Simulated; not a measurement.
# LiBe (P2_1/m): settings compared, part 2 of 2

Earlier steps stand in the parts before.

**4. Projected density of states, BLYP**

input.yaml

```yaml
crystal:
  lattice:
    - [2.2959861536, 0.0, 0.0]
    - [0.0, 3.61277298, 0.0]
    - [-0.4017425219, 0.0, 5.5135259934]
  atoms:
    - { symbol: Be, position: [0.24358192, 0.75, 0.42382836] }
    - { symbol: Be, position: [0.75641808, 0.25, 0.57617164] }
    - { symbol: Li, position: [0.26315244, 0.75, 0.84514226] }
    - { symbol: Li, position: [0.73684756, 0.25, 0.15485774] }
hamiltonian:
  xc: blyp
  pseudopotentials: { kind: paw }
kpoints:
  mp_grid: { grid: [7, 4, 3] }
scf:
  occupations: { method: fermi_dirac, width: 0.05 }
  n_extra_bands: 10
output:
  forces: true
  stress: true
  eigenvalues: true
  dos: { projected: true, de: 0.05, nscf_kmesh: { grid: [11, 6, 5] } }
  write_density: true
  write_potential: true
  elf: true
  volumetric_format: npy
```

Potentials or basis: built-in PAW.

On the command line:

```bash
$ dft run input.yaml --threads 2 --pin off --max-ram 5632MiB --backend cpu --events-out ev --progress --plain --runs-dir out
```

Log:

```text
Warning: RAYON_NUM_THREADS=2 ignored (pool sized by the plan → 2); use --threads N
scf.n_extra_bands = 10 over 5 filled bands (N_el = 10.0): the run solves 15 bands
Engine: dft, aarch64-unknown-linux-gnu
Pseudopotentials: kind: paw
Pseudopotential: Be, paw, valence charge 2, recommended cutoff 420 eV (normal), Be.paw
Pseudopotential: Li, paw, valence charge 3, recommended cutoff 420 eV (normal), Li.paw
Functional definition: BLYP
  parameter beta = 0.0042
  parameter a = 0.04918
  parameter b = 0.132
  parameter c = 0.2533
  parameter d = 0.349
  exchange = b88_x(beta = beta)
  correlation = lyp_c(a = a, b = b, c = c, d = d)
Crystal: 4 atoms, lattice volume = 45.734 Å³
Basis set: ecut = 420 eV, 891 PW (Γ), exchange–correlation on 32×50×80 points (8 copies of the dense FFT grid, shifted against one another)
Bands: 15, of which v1, the nominal top of the filled ones, is band 5 counted from 1 (4 counted from 0)
Symmetry: 4 space group operations
Space group: P21/m (ITA 11), of the structure as read, at distance tolerance 3.6e-5 Å
k-points: 33 of 84
Non-local potential: Be, projectors of the file, l = 0: 2, l = 1: 2, l = 2: 1
Non-local potential: Li, projectors of the file, l = 0: 3, l = 1: 2, l = 2: 1
PAW form: soft (Blöchl's): semilocal exchange-correlation on the pseudo side does not see the compensation charge
PAW frozen core: Be, regenerated for the run's functional, and the local potential with it (the file was generated under x = pbe(κ = 0.804, μ = 0.2195149727645171), c = pbe(β = 0.06672455060314922))
PAW one-centre angular grid: Be, 110 points (default); XC on 64 Gauss nodes
PAW one-centre angular grid: Li, 110 points (default); XC on 96 Gauss nodes
Initial density: superposition of atomic densities (neutral atoms: chi_scale 0, normalization atom), corrected by the library's trained network
Initial wavefunctions: pseudopotential atomic-orbital guess
Functional: x = b88, c = lyp
SCF iter   1: F=—  HF=-595.196666 eV  |F-HF|=—  |Δ(HF+E_count)|=         —  Δρ=5.86e-3  dr2=6.30e-2  ethr=1.77e-3  ⟨swp⟩=5.3  Hψ=2790  notcnv=0  defer=26
preconditioner: auto → none  [metal: Δε(μ)=0.045 eV  Ē_g=11.135 eV  σ=0.050 eV  W_gap=0.22  n_scr=8 (ndim 8)  ℏωp=13.4 eV  f_vac=0.000  D(μ)=1.64/eV (n_scr^D=10)  sad-step TF]
SCF iter   2: F=—  HF=-595.187465 eV  |F-HF|=—  |Δ(HF+E_count)|=   9.20e-3  Δρ=3.10e-3  dr2=1.57e-2  ethr=6.30e-4  ⟨swp⟩=1.0  Hψ=759  notcnv=0  defer=27
SCF iter   3: F=—  HF=-595.185147 eV  |F-HF|=—  |Δ(HF+E_count)|=   2.32e-3  Δρ=4.04e-4  dr2=7.60e-5  ethr=1.57e-4  ⟨swp⟩=2.0  Hψ=563  notcnv=0  defer=100
SCF iter   4: F=—  HF=-595.185181 eV  |F-HF|=—  |Δ(HF+E_count)|=   3.33e-5  Δρ=5.93e-5  dr2=4.39e-6  ethr=7.60e-7  ⟨swp⟩=2.0  Hψ=473  notcnv=0  defer=100
iter 5 did not close the SCF: its close was put off for the readings that it lacked (scf_convergence_deferred on its scf_iter line)
SCF iter   5: F=-595.185180 eV  HF=-595.185180 eV  |F-HF|=9.93e-9  |Δ(HF+E_count)|=   5.00e-8  Δρ=6.30e-6  dr2=1.84e-8  ethr=4.39e-8  ⟨swp⟩=2.0  Hψ=450  notcnv=0  defer=100
SCF iter   6: F=-595.185180 eV  HF=-595.185180 eV  |F-HF|=8.98e-9  |Δ(HF+E_count)|=   2.11e-8  Δρ=2.19e-6  dr2=1.20e-8  ethr=1.84e-10  ⟨swp⟩=7.8  Hψ=2491  notcnv=0
SCF 1 converged in 6 iterations: F = -595.185180 eV  dr2 = 1.20e-8
NSCF: frozen V_eff on 112 k-points
SCF converged after 6 iterations
Free energy (F): -595.185180 eV
Harris-Foulkes:  -595.185180 eV  (|F-HF|=8.98e-9)
Internal energy: -595.169476 eV  (E = F + TS)
E sigma→0 (E₀):  -595.177328 eV
Entropy (-TS):   -0.015704 eV (-3.926 meV/atom)
Fermi energy:    4.286322 eV
--- Per-component energies (eV) ---
  E_band       = -161.996975
  E_kinetic    = 83.215178
  E_local      = -239.686898  (includes V_loc(G=0)·N_el)
  E_nonlocal   = -56.528238
  E_hartree    = 72.638441
  E_xc         = -57.077753
  E_vxc        = -64.365733  (∫ρ·V_xc dr)
  E_paw        = -164.581405  (= ΣΔE_a)
  E_vpaw       = -29.908113  (= ΣTr[D̂ρ^β])
  E_aug_tail   = 0.000040  (compensation charges beyond the density's cutoff)
  E_ewald      = -233.148691
  E_core_change = -0.000150  (= ΣΔE_core)
  E_smearing   = -0.015704  (= −TS)
  E_closure    = -0.000000  (closes the sum)
  Σ components = -595.185180   (vs F -595.185180, Δ=0.00e0)
--- Forces (eV/Å), atoms counted from 1 ---
  atom   1  Be     0.00234889    -0.00000000     0.15118051
  atom   2  Be    -0.00234889     0.00000000    -0.15118051
  atom   3  Li     0.00046760     0.00000000    -0.09929475
  atom   4  Li    -0.00046760    -0.00000000     0.09929475
  max |Σ_I F_I| component: 0.00e0 eV/Å
--- Stress (GPa, compression-positive) ---
        2.291334       0.000000       0.242622
        0.000000      -0.764842       0.000000
        0.242622       0.000000      -1.664535
  P = ⅓ Tr σ = -0.0460 GPa (-0.460 kbar)
--- Band table (eV; the first three rows and the last of 33) ---
  k-point 0: bands = ["-42.6605", "-42.6192", "-3.0873", "1.3860", "2.1902", "3.6403", "8.8607", "9.9700", "10.3232", "10.9703", "14.5225", "15.0410", "16.8229", "16.8506", "21.3195"]
  k-point 1: bands = ["-42.6604", "-42.6193", "-3.0118", "0.2674", "3.7922", "4.3318", "7.7314", "8.0416", "9.6695", "13.6004", "14.1673", "15.5322", "16.8703", "17.9822", "19.7829"]
  k-point 2: bands = ["-42.6539", "-42.6248", "-2.5726", "1.4299", "1.7962", "2.3707", "7.8034", "8.1426", "12.2014", "13.0651", "16.9369", "17.0215", "17.4018", "17.5127", "19.1007"]
  k-point 32: bands = ["-42.5400", "-42.5400", "2.3513", "2.3513", "6.2479", "6.2479", "7.6898", "7.6898", "8.9278", "8.9278", "12.4554", "12.4554", "15.9322", "15.9322", "16.7008"]
```

Run time: 2.1 s. Hardware: 2 threads of Arm Neoverse V1, shared host; peak memory 0.32 GiB.

Results:

```
Free energy                          : -595.1852 eV
Pressure                             : 0.0 GPa
Largest force                        : 0.151 eV/Å
Band gap on the k mesh               : none (metal or under the smearing width)
Density of states at the Fermi level : 0.93 states/eV per cell
```

Forces on the atoms (eV/Å):
```
Be   0.002  0.000  0.151
Be  -0.002  0.000 -0.151
Li   0.000  0.000 -0.099
Li   0.000  0.000  0.099
```

Levels at points of the mesh, in eV from the Fermi level:
| k point | band 2 | band 3 | band 4 | band 5 | band 6 | band 7 | band 8 | band 9 |
| --- | --- | --- | --- | --- | --- | --- | --- | --- |
| (0.00, 0.00, 0.00) | -46.91 | -7.37 | -2.90 | -2.10 | -0.65 | 4.57 | 5.68 | 6.04 |
| (0.00, -0.50, 0.00) | -46.93 | -5.31 | -5.31 | -1.91 | -1.91 | 2.43 | 2.43 | 10.89 |

States per cell in windows of 1 eV (zero at the Fermi level; states under -8 eV left out):
```tsv
from (eV)	total	Be 2s	Li 2s
-8.0	0.12	0.08	0.03
-7.0	0.48	0.35	0.10
-6.0	0.49	0.38	0.08
-5.0	0.51	0.39	0.07
-4.0	0.88	0.50	0.27
-3.0	1.01	0.37	0.36
-2.0	1.51	0.31	0.46
-1.0	0.93	0.12	0.30
0.0	0.98	0.09	0.30
1.0	0.66	0.05	0.16
2.0	0.81	0.10	0.19
3.0	1.62	0.32	0.34
4.0	1.34	0.15	0.18
5.0	1.29	0.11	0.16
6.0	1.30	0.11	0.10
7.0	1.13	0.06	0.08
```

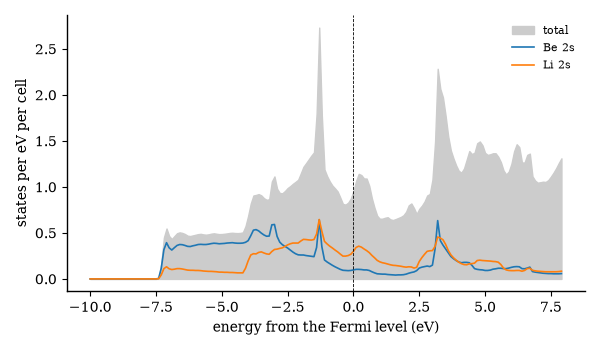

Density of states, up to where the computed bands end.

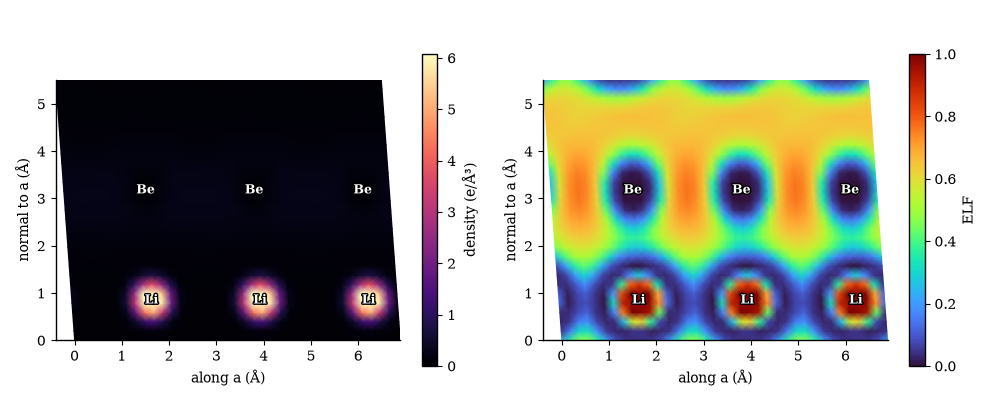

Density (left) and ELF (right) in the ac plane at y = 0.250 (fractional), which holds Be and Li. Only atoms in the plane are labelled; the density scale stops at 6.08 e/Å³. Both are smooth PAW fields of the valence electrons: close to the nuclei they are not physical.

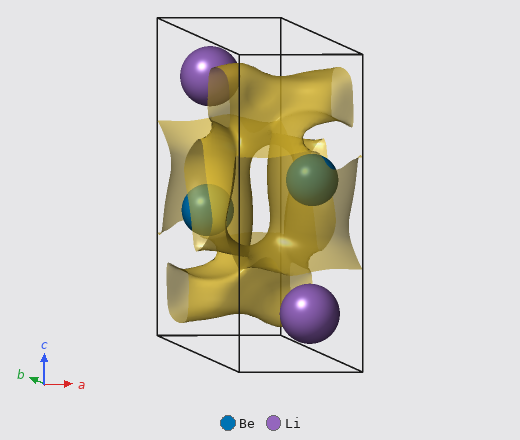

Surface of ELF = 0.60, just under the lower of the main maxima, in one cell; it is cut at the cell's faces.

Maxima of ELF: 0.77 on the Be–Be line, 1.1 Å from Be; 0.66 on the Be–Li line, 1.6 Å from Be.

Caveat: the k mesh is coarse (spacing up to 0.43 Å⁻¹), so the values aren't converged; the PAW data sets come from PBE, with cores solved anew for the run's functional, which leaves a small shift of forces and pressure; the density of states is complete only up to the lowest level of the last band computed.

**5. Summary**

```csv
level,gap on the mesh (eV),pressure (GPa),largest force (eV/Å)
RPBE,none,1.8,0.04
revPBE,none,1.6,0.05
BLYP,none,0.0,0.15
```

Alike in all rows: task projected density of states; potentials or basis built-in PAW; no spin polarisation; cell as given; k mesh 7 × 4 × 3; cutoff (eV) 420; smearing fermi-dirac 0.05 eV; the mesh is coarse, so values aren't converged.

Caveats: all runs use coarse meshes; the PAW data sets come from PBE, with cores solved anew for the run's functional, which leaves a small shift of forces and pressure; the density of states is complete only up to the lowest level of the last band computed.

Absolute energies hang on the potentials; compare differences alone.
